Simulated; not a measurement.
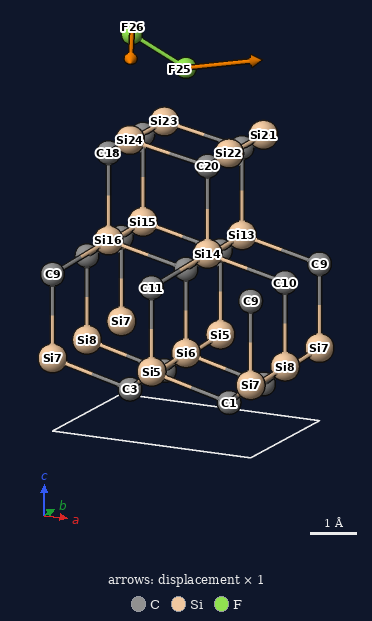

A constrained relaxation of a slab of composition Si6C6F (cut from the F-43m phase). The starting structure is drawn; orange arrows show the displacements, at their true length.

The picture is a ball-and-stick view of the cell of the calculation, outlined in the plane, without the vacuum (origin shifted), seen slightly off an axis.

Case: F2 put at a hollow C-Si site. The slab is the (1 1 1) face of SiC with F2 on it. 12 atoms are held fixed.

Method: DFT PBE+D3(BJ), scalar-relativistic, plane waves, PAW. Set-up: plane-wave cutoff 420 eV; k-point mesh 6 × 6 × 1; occupations gaussian; smearing width 0.05 eV; no spin polarisation; dipole correction; atoms relaxed in a fixed cell; force threshold 0.03 eV/Å; at most 70 steps.

Atoms of which element are displaced furthest, and by how much?

Answer. Fluorine: up to 1.80 Å, against 0.11 Å for silicon.

What did the optimiser do to the structure, and how much energy did it gain?

Answer. An F atom moves most: 1.80 Å at 82° to the normal (+c side). By element the largest moves are F 1.80 Å, Si 0.11 Å, C 0.02 Å. The cell doesn't change. Some distances before and after: F–F 1.415 → 3.074 Å, F–Si 2.286 → 3.577 Å, F–Si 2.286 → 3.471 Å, F–Si 2.545 → 1.613 Å. New near contacts form, among them: F–Si (2.29 → 1.61 Å), F–Si (2.55 → 1.61 Å). Near contacts open, among them: F–F (1.42 → 3.07 Å). Bond angles that change, for instance: Si–C–Si 106.4° → 102.6°, C–Si–C 112.3° → 115.5°, C–Si–C 112.3° → 109.5°. The energy falls by 10.368 eV per cell of the calculation in 14 accepted moves (15 points after the start). Largest force component left free by the constraints: 8.9 eV/Å at the start, 0.0057 eV/Å at the end. The line search rejected the trial step at point 14 of the run, counted from 0. The run took 6.3 min on 4 threads of Intel(R) Xeon(R) 6975P-C (Granite Rapids) (shared host), peak memory 2.5 GiB.

Limits of the set-up: the periodic images lie only 6.1 Å apart, so the values are limited by the cell's size.
